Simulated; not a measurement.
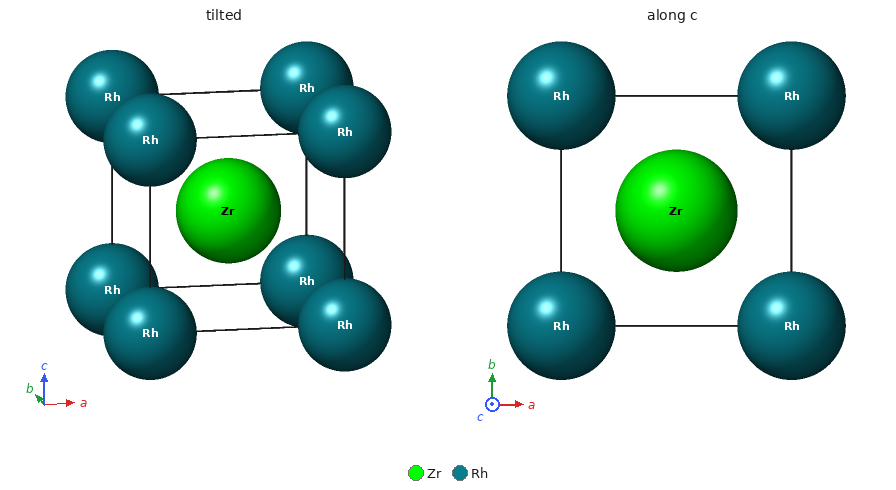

Drawn in the spheres-only manner and seen slightly off an axis and along the c axis. The edges of the conventional unit cell are marked. Cell: a = 3.29 Å, b = 3.29 Å, c = 3.29 Å, α = 90.00°, β = 90.00°, γ = 90.00°.

The structure was taken from a structure as deposited in the Crystallography Open Database. Earlier steps of the study may have refined or changed the cell and positions. The program was used for an electronic-structure calculation on it.

### Summary of the structure:

Formula: ZrRh. It takes space group Pm-3m (No. 221) on a primitive cubic lattice. This arrangement goes by the name caesium chloride (CsCl, B2) type. In the cell are 1 Zr, 1 Rh, which makes 1 formula unit. Zr is linked to eight Rh in a cubic arrangement at about 2.9 Å. Rh is linked to eight Zr in a cubic arrangement at about 2.9 Å. Some metal-metal contacts may not be counted.

Run with DFT r2SCAN, scalar-relativistic, plane waves, PAW and these settings: a kinetic-energy cutoff of 500 eV, a 14×14×14 mesh of k-points, Gaussian smearing of 0.1 eV, no spin polarisation.

### What is the band gap, if any?

No gap: in this calculation bands cross the Fermi level.

### State the Bader charges by element.

Zr +1.58 e; Rh -1.58 e.

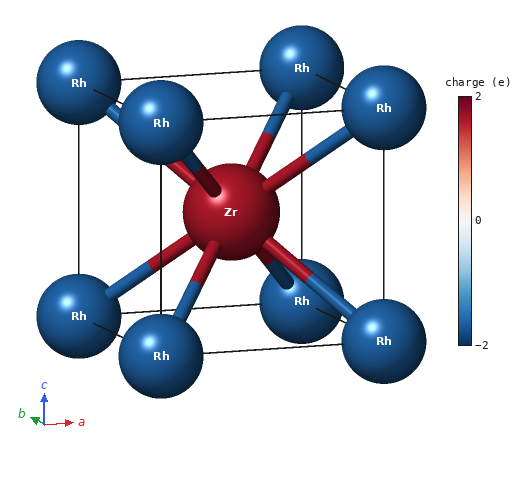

The atoms coloured by those charges. The run's cell of 2 atoms is drawn.

### Is the structure relaxed at this level of theory?

No. All forces vanish to within 0.01 eV/Å. The pressure is -2.1 GPa, so the cell would contract.

Timing: the r2SCAN single point behind this (2 atoms in its input) needed 40 s of wall time on one thread of Arm Neoverse V1. Launch command: `dft run input.yaml --threads 1 --pin off --max-ram 2560MiB --backend cpu --events-out ev --progress --plain --runs-dir out`. The host was shared, so the time is rough. The program was a development build.
